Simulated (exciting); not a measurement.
The calculation's input:

```
<input>
  <title>KCl</title>
  <structure speciespath="./" tshift="false">
    <crystal scale="1">
      <basevect>0.000000000000 5.945966559351 5.945966559351</basevect>
      <basevect>5.945966559351 0.000000000000 5.945966559351</basevect>
      <basevect>5.945966559351 5.945966559351 0.000000000000</basevect>
    </crystal>
    <species speciesfile="K.xml" rmt="2.2">
      <atom coord="0.000000000000 0.000000000000 0.000000000000"/>
    </species>
    <species speciesfile="Cl.xml" rmt="1.9">
      <atom coord="0.500000000000 0.500000000000 0.500000000000"/>
    </species>
  </structure>
  <groundstate do="fromscratch" ngridk="7 7 7" rgkmax="7.5" gmaxvr="14" lmaxapw="10" lmaxmat="10" lmaxvr="8" xctype="GGA_PBE" stype="Fermi Dirac" swidth="0.00183747" nempty="10" ValenceRelativity="iora*" epsengy="1e-05" epspot="1e-05" maxscl="60" tforce="true" outputlevel="normal"/>
  <properties>
    <chargedensityplot>
      <plot3d>
        <box grid="23 23 23">
          <origin coord="0 0 0"/>
          <point coord="1 0 0"/>
          <point coord="0 1 0"/>
          <point coord="0 0 1"/>
        </box>
      </plot3d>
    </chargedensityplot>
    <elfplot>
      <plot3d>
        <box grid="23 23 23">
          <origin coord="0 0 0"/>
          <point coord="1 0 0"/>
          <point coord="0 1 0"/>
          <point coord="0 0 1"/>
        </box>
      </plot3d>
    </elfplot>
    <exccplot>
      <plot3d>
        <box grid="23 23 23">
          <origin coord="0 0 0"/>
          <point coord="1 0 0"/>
          <point coord="0 1 0"/>
          <point coord="0 0 1"/>
        </box>
      </plot3d>
    </exccplot>
  </properties>
</input>
```

Command:

```sh
OMP_NUM_THREADS=1 exciting_smp
```

Below, planes, directions and counts refer to the conventional cell (a = 6.29 Å, b = 6.29 Å, c = 6.29 Å, α = 90.00°, β = 90.00°, γ = 90.00°).

Space group Fm-3m.

Computed with exciting, Kohn-Sham DFT of a periodic cell, PBE, all-electron LAPW+lo, shipped species files.

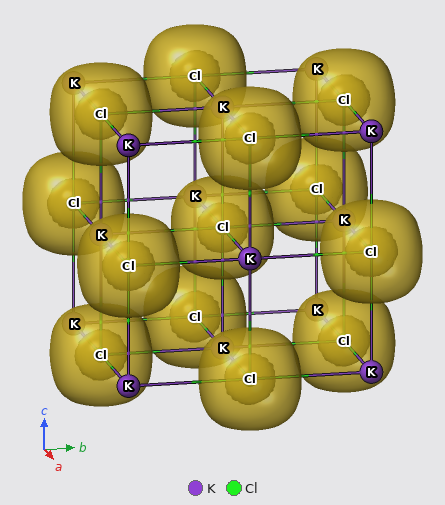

KCl. Isosurface of the electron localisation function at 0.65 (yellow), seen slightly off an axis. Only the valence region is drawn (cores and ρ < 0.01 e/Å³ removed). Sticks mark near contacts.

### Where are the electrons localised?

The surface consists of four regions wrapped around Cl (the valence shell of each), counted in one cell of 8 atoms. Any copies at cell faces, edges or corners count once.

Values along some short contacts:
K–Cl (3.15 Å): the ELF peaks at about 0.85 in the valence shell of Cl, 0.9 Å from its nucleus, and drops to about 0.05 between the two atoms (a closed-shell, largely ionic contact).

Timing: the PBE single point behind this (2 atoms in its input) took 1.8 min on one thread of Arm Neoverse V2. The host was shared with other jobs.
